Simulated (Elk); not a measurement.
## Single-point calculation, with input and output: TiRu (part 2 of 2)

The same run, continued: TiRu (4 atoms in the cell); DFT, PBE, all-electron APW+lo, core hole, Dirac cores, scalar-relativistic bands, no spin polarisation (Elk 11.2.3 (patched build)); R·Gmax 7, 7×7×7 k-mesh. The structure derives from an entry of the Crystallography Open Database. It belongs to a series of runs on one base structure; here: hole of 0.5 electron in 3p3/2 of atom 3 (Ru).

Geometry of the input (Å; fractional positions):
```
0.0000  3.0670  3.0670
3.0670  0.0000  3.0670
3.0670  3.0670  0.0000
Ti 0.2500  0.2500  0.2500
Ti 0.7500  0.7500  0.7500
Ru 0.0000  0.0000  0.0000
Ru 0.5000  0.5000  0.5000
```

INFO.OUT, continued:
```
Energies :
 Fermi                       :     0.30662928191833
 sum of occupied eigenvalues :     -6406.0148168192
 electron kinetic            :      11129.901841149
 core electron kinetic       :      10739.357211280
 Coulomb                     :     -21543.747564416
 Coulomb potential           :     -17102.345700544
 nuclear-nuclear             :     -1452.5729716305
 electron-nuclear            :     -23126.477911398
 Hartree                     :      3035.3033186130
 Madelung                    :     -12992.574714144
 xc potential                :     -433.57095742453
 exchange                    :     -343.76276715935
 correlation                 :     -6.6145486497889
 electron entropic           :    -0.89849760854189E-03
 total energy                :     -10764.223937574

Charges :
 core                        :    75.50000000
 valence                     :    56.50000000
 interstitial                :    7.118139112
 muffin-tins (core leakage)
  species : 1 (Ti)
   atom 1                    :    20.40010338     ( -0.7458479061E-06)
   atom 2                    :    20.40010338     ( -0.7458479061E-06)
  species : 2 (Ru_h1)
   atom 1                    :    42.05075775     ( -0.1029334044E-05)
  species : 3 (Ru)
   atom 1                    :    42.03089637     ( -0.1015745930E-05)
 total in muffin-tins        :    124.8818609
 total calculated charge     :    131.9993989
 total charge                :    132.0000000
 error                       :   0.6011467956E-03

RMS change in Kohn-Sham potential (target) :   0.3167647814     (  0.1000000000E-05)
Absolute change in total energy (target)   :   0.1652208998     (  0.1000000000E-04)

[... loops left out ...]

┌──────────────────┐
│ Loop number : 18 │
└──────────────────┘

Energies :
 Fermi                       :     0.40802671472761
 sum of occupied eigenvalues :     -6397.9589825096
 electron kinetic            :      11146.009093060
 core electron kinetic       :      10738.699936974
 Coulomb                     :     -21557.800042984
 Coulomb potential           :     -17086.260394270
 nuclear-nuclear             :     -1452.5729716305
 electron-nuclear            :     -23171.639697605
 Hartree                     :      3066.4126262523
 Madelung                    :     -13014.669845849
 xc potential                :     -457.70768129999
 exchange                    :     -344.93210853294
 correlation                 :     -6.6082415700126
 electron entropic           :    -0.15584999909020E-02
 total energy                :     -10763.332858527

Charges :
 core                        :    75.50000000
 valence                     :    56.50000000
 interstitial                :    6.225642795
 muffin-tins (core leakage)
  species : 1 (Ti)
   atom 1                    :    20.16121724     ( -0.7459229163E-06)
   atom 2                    :    20.16121724     ( -0.7459229163E-06)
  species : 2 (Ru_h1)
   atom 1                    :    42.76360828     ( -0.1034646719E-05)
  species : 3 (Ru)
   atom 1                    :    42.68831445     ( -0.1023494132E-05)
 total in muffin-tins        :    125.7743572
 total calculated charge     :    131.9992934
 total charge                :    132.0000000
 error                       :   0.7066225000E-03

RMS change in Kohn-Sham potential (target) :   0.3290426428E-06 (  0.1000000000E-05)
Absolute change in total energy (target)   :   0.2423887054E-05 (  0.1000000000E-04)

Convergence targets achieved

┌──────────────────┐
│ Loop number : 19 │
└──────────────────┘

Energies :
 Fermi                       :     0.40802667479041
 sum of occupied eigenvalues :     -6397.9589845501
 electron kinetic            :      11146.009084663
 core electron kinetic       :      10738.699933983
 Coulomb                     :     -21557.800035509
 Coulomb potential           :     -17086.260402222
 nuclear-nuclear             :     -1452.5729716305
 electron-nuclear            :     -23171.639674513
 Hartree                     :      3066.4126106341
 Madelung                    :     -13014.669834398
 xc potential                :     -457.70766699133
 exchange                    :     -344.93210812178
 correlation                 :     -6.6082415635517
 electron entropic           :    -0.15585007646325E-02
 total energy                :     -10763.332859032

Charges :
 core                        :    75.50000000
 valence                     :    56.50000000
 interstitial                :    6.225642933
 muffin-tins (core leakage)
  species : 1 (Ti)
   atom 1                    :    20.16121773     ( -0.7459225149E-06)
   atom 2                    :    20.16121773     ( -0.7459225149E-06)
  species : 2 (Ru_h1)
   atom 1                    :    42.76360772     ( -0.1034647493E-05)
  species : 3 (Ru)
   atom 1                    :    42.68831388     ( -0.1023494853E-05)
 total in muffin-tins        :    125.7743571
 total calculated charge     :    131.9992934
 total charge                :    132.0000000
 error                       :   0.7066236799E-03

┌──────────────────────────────┐
│ Self-consistent loop stopped │
└──────────────────────────────┘

Wrote STATE.OUT
```

File LINENGY.OUT:
```
Species : 1 (Ti), atom : 1
 APW functions :
  l = 0, energy derivative = 0 :   0.1500000000
  l = 1, energy derivative = 0 :   0.1500000000
  l = 2, energy derivative = 0 :   0.1500000000
  l = 3, energy derivative = 0 :   0.1500000000
  l = 4, energy derivative = 0 :   0.1500000000
  l = 5, energy derivative = 0 :   0.1500000000
  l = 6, energy derivative = 0 :   0.1500000000
  l = 7, energy derivative = 0 :   0.1500000000
  l = 8, energy derivative = 0 :   0.1500000000
 local-orbital functions :
  l.o. = 1, l = 0, energy derivative = 0 :   0.1500000000
  l.o. = 1, l = 0, energy derivative = 1 :   0.1500000000
  l.o. = 2, l = 1, energy derivative = 0 :   0.1500000000
  l.o. = 2, l = 1, energy derivative = 1 :   0.1500000000
  l.o. = 3, l = 2, energy derivative = 0 :   0.1500000000
  l.o. = 3, l = 2, energy derivative = 1 :   0.1500000000
  l.o. = 4, l = 0, energy derivative = 0 :   0.1500000000
  l.o. = 4, l = 0, energy derivative = 0 :   -1.702771570
  l.o. = 5, l = 1, energy derivative = 0 :   0.1500000000
  l.o. = 5, l = 1, energy derivative = 0 :  -0.8245827026
  l.o. = 6, l = 2, energy derivative = 0 :   0.1500000000
  l.o. = 6, l = 2, energy derivative = 1 :   0.1500000000
  l.o. = 6, l = 2, energy derivative = 2 :   0.1500000000

Species : 1 (Ti), atom : 2
 APW functions :
  l = 0, energy derivative = 0 :   0.1500000000
  l = 1, energy derivative = 0 :   0.1500000000
  l = 2, energy derivative = 0 :   0.1500000000
  l = 3, energy derivative = 0 :   0.1500000000
  l = 4, energy derivative = 0 :   0.1500000000
  l = 5, energy derivative = 0 :   0.1500000000
  l = 6, energy derivative = 0 :   0.1500000000
  l = 7, energy derivative = 0 :   0.1500000000
  l = 8, energy derivative = 0 :   0.1500000000
 local-orbital functions :
  l.o. = 1, l = 0, energy derivative = 0 :   0.1500000000
  l.o. = 1, l = 0, energy derivative = 1 :   0.1500000000
  l.o. = 2, l = 1, energy derivative = 0 :   0.1500000000
  l.o. = 2, l = 1, energy derivative = 1 :   0.1500000000
  l.o. = 3, l = 2, energy derivative = 0 :   0.1500000000
  l.o. = 3, l = 2, energy derivative = 1 :   0.1500000000
  l.o. = 4, l = 0, energy derivative = 0 :   0.1500000000
  l.o. = 4, l = 0, energy derivative = 0 :   -1.702771570
  l.o. = 5, l = 1, energy derivative = 0 :   0.1500000000
  l.o. = 5, l = 1, energy derivative = 0 :  -0.8245827026
  l.o. = 6, l = 2, energy derivative = 0 :   0.1500000000
  l.o. = 6, l = 2, energy derivative = 1 :   0.1500000000
  l.o. = 6, l = 2, energy derivative = 2 :   0.1500000000

Species : 2 (Ru_h1), atom : 1
 APW functions :
  l = 0, energy derivative = 0 :   0.1500000000
  l = 1, energy derivative = 0 :   0.1500000000
  l = 2, energy derivative = 0 :   0.1500000000
  l = 3, energy derivative = 0 :   0.1500000000
  l = 4, energy derivative = 0 :   0.1500000000
  l = 5, energy derivative = 0 :   0.1500000000
  l = 6, energy derivative = 0 :   0.1500000000
  l = 7, energy derivative = 0 :   0.1500000000
  l = 8, energy derivative = 0 :   0.1500000000
 local-orbital functions :
  l.o. = 1, l = 0, energy derivative = 0 :   0.1500000000
  l.o. = 1, l = 0, energy derivative = 1 :   0.1500000000
  l.o. = 2, l = 1, energy derivative = 0 :   0.1500000000
  l.o. = 2, l = 1, energy derivative = 1 :   0.1500000000
  l.o. = 3, l = 2, energy derivative = 0 :   0.1500000000
  l.o. = 3, l = 2, energy derivative = 1 :   0.1500000000
  l.o. = 4, l = 0, energy derivative = 0 :   0.1500000000
  l.o. = 4, l = 0, energy derivative = 0 :   -2.338950978
  l.o. = 5, l = 1, energy derivative = 0 :   0.1500000000
  l.o. = 5, l = 1, energy derivative = 0 :   -1.220370179
  l.o. = 6, l = 2, energy derivative = 0 :   0.1500000000
  l.o. = 6, l = 2, energy derivative = 0 :   0.3850548269

Species : 3 (Ru), atom : 1
 APW functions :
  l = 0, energy derivative = 0 :   0.1500000000
  l = 1, energy derivative = 0 :   0.1500000000
  l = 2, energy derivative = 0 :   0.1500000000
  l = 3, energy derivative = 0 :   0.1500000000
  l = 4, energy derivative = 0 :   0.1500000000
  l = 5, energy derivative = 0 :   0.1500000000
  l = 6, energy derivative = 0 :   0.1500000000
  l = 7, energy derivative = 0 :   0.1500000000
  l = 8, energy derivative = 0 :   0.1500000000
 local-orbital functions :
  l.o. = 1, l = 0, energy derivative = 0 :   0.1500000000
  l.o. = 1, l = 0, energy derivative = 1 :   0.1500000000
  l.o. = 2, l = 1, energy derivative = 0 :   0.1500000000
  l.o. = 2, l = 1, energy derivative = 1 :   0.1500000000
  l.o. = 3, l = 2, energy derivative = 0 :   0.1500000000
  l.o. = 3, l = 2, energy derivative = 1 :   0.1500000000
  l.o. = 4, l = 0, energy derivative = 0 :   0.1500000000
  l.o. = 4, l = 0, energy derivative = 0 :   -2.272581631
  l.o. = 5, l = 1, energy derivative = 0 :   0.1500000000
  l.o. = 5, l = 1, energy derivative = 0 :   -1.168997360
  l.o. = 6, l = 2, energy derivative = 0 :   0.1500000000
  l.o. = 6, l = 2, energy derivative = 0 :   0.4109169774
```

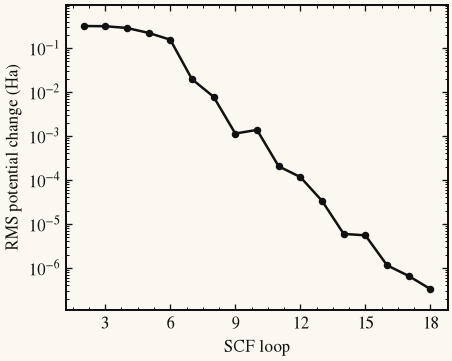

Figure 1. Convergence of the self-consistent field: RMS potential change against the SCF loop. The residual falls almost steadily, with no more than small rises.

Summary:

| quantity | value |
| --- | --- |
| outcome | converged |
| space group (tolerance 0.01 Å) | Pm-3m (221) |
| total energy | −10763.332859 hartree |
| Fermi energy | 0.408027 hartree |
| wall time | 20 s |
| peak memory | 0.07 GiB |

Hardware: one thread of Arm Neoverse V1. The host was shared with other jobs.
